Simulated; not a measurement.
System: TaC, space group Fm-3m (No. 225).

The given structure:
```
CELL_PARAMETERS angstrom
0.00000 2.22300 2.22300
2.22300 0.00000 2.22300
2.22300 2.22300 0.00000
ATOMIC_POSITIONS crystal
Ta 0.00000 0.00000 0.00000
C 0.50000 0.50000 0.50000
```

Computed with an electronic-structure code: all-electron LAPW DFT, no spin polarisation; energies at scaled volumes of the given cell, shape and fractions fixed, counted from the fit's minimum, third-order Birch-Murnaghan fit. Level: PBE.

- k mesh: 10×10×10
- occupations: Fermi–Dirac
- smearing width: 0.05 eV
- potentials: all electron LAPW, scalar relativistic
- program settings: basis error eV/atom 0.0005

Predict the energy and pressure against volume. The volume takes the values 10.33, 10.55, 10.77, 10.99, 11.21, 11.42, 11.64 Å³/atom.

A third-order Birch–Murnaghan fit gives V0 = 11.20 Å³/atom, B0 = 322 GPa and B′ = 4.2. The energy is 78.96 meV/atom at volume 10.33 Å³/atom and 16.43 meV/atom at 11.64 Å³/atom; the lowest computed point is at volume 11.21 Å³/atom (0.00 meV/atom). The pressure falls from 30.99 GPa at volume 10.33 Å³/atom to −11.50 GPa at 11.64 Å³/atom, and changes sign near 11.20 Å³/atom.

| volume (Å³/atom) | energy (meV/atom) | pressure (GPa) |
| --- | --- | --- |
| 10.33 | 78.96 | 30.99 |
| 10.55 | 42.73 | 21.99 |
| 10.77 | 18.24 | 13.87 |
| 10.99 | 4.33 | 6.53 |
| 11.21 | 0.00 | −0.10 |
| 11.42 | 4.31 | −6.09 |
| 11.64 | 16.43 | −11.50 |

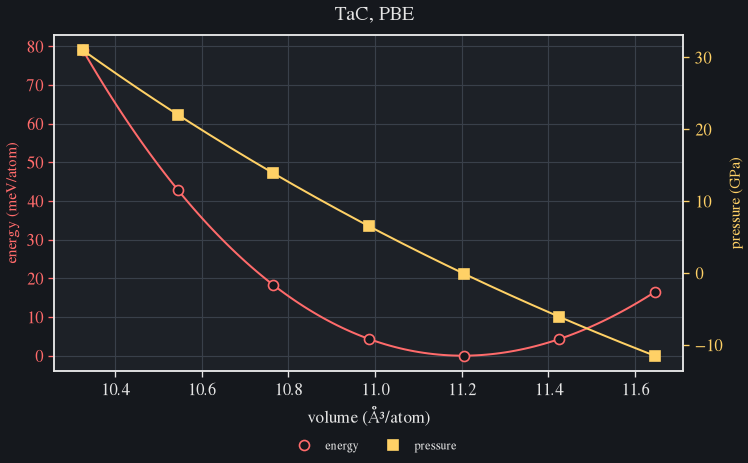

Cost: the PBE equation of state behind this (2 atoms in its input) took 84 s (wall time) on one thread of Arm Neoverse V2. The host was shared, and the program was a development build.
